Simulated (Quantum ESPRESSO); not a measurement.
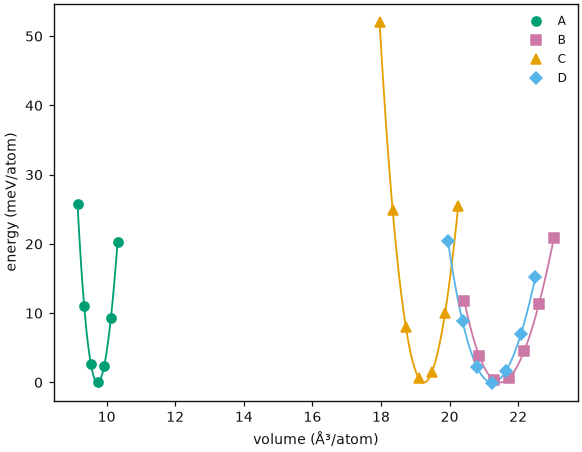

The plot gives the computed energy against volume, with one curve for each compound, for GaN, HgS, InP and NbW (all in space group Fm-3m (No. 225)). The labels are replaced by letters.

Method: plane-wave DFT, no spin polarisation; energies at scaled volumes of the given cell, shape and fractions fixed, counted from the fit's minimum, third-order Birch-Murnaghan fit (Quantum ESPRESSO 7.5). Level: PBE.

- occupations: Fermi–Dirac
- smearing width: 0.05 eV
- potentials: SSSP 1.3 efficiency PBE

Which letter stands for which compound?

Answer. A: GaN; B: HgS; C: NbW; D: InP.

Keep in mind: spin-orbit coupling left out, heavy elements (HgS).

Timing: 4 timed runs behind this (PBE equation of state; inputs of 2 atoms) needed 4 to 5 min of wall time each, on one thread of various Arm Neoverse and Intel Xeon processors. The hosts were shared, so the times are rough.
